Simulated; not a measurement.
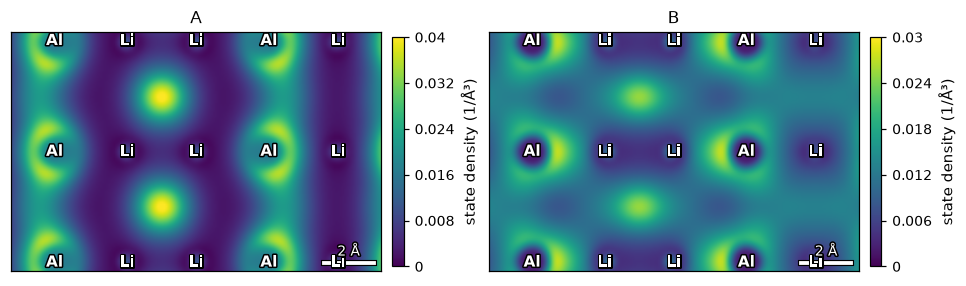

Li3Al2: densities of the states in two energy windows, on the (11̄0) plane of the conventional cell.

Space group R-3m. The cell comes from a database of computed structures, not from a measurement.

All numbers below come from an electronic-structure code, DFT PBE, scalar-relativistic, plane waves, PAW.

In a PAW calculation such maps are meaningful between the atoms, not at the nuclei.

**The windows, about the Fermi level, are −8.0 to −5.3 eV and −1.2 to 0.0 eV. Which panel shows which?**

Panel A: −8.0 to −5.3 eV, the lower third of the occupied valence band, mainly Al 3s (55 %), Al 3p (25 %) and Li 2s (20 %).
Panel B: −1.2 to 0.0 eV, the filled states just under the Fermi level, mainly Al 3p (85 %) and Li 2s (10 %).
The characters are Löwdin shares on a minimal set of atomic orbitals. At the bottom of an sp band the diffuse p orbitals of such a set take a share of s-like charge between the atoms, so the p share there is overstated.

Run time: 9.8 s on 2 threads of Arm Neoverse V1 (shared host), peak memory 0.55 GiB.
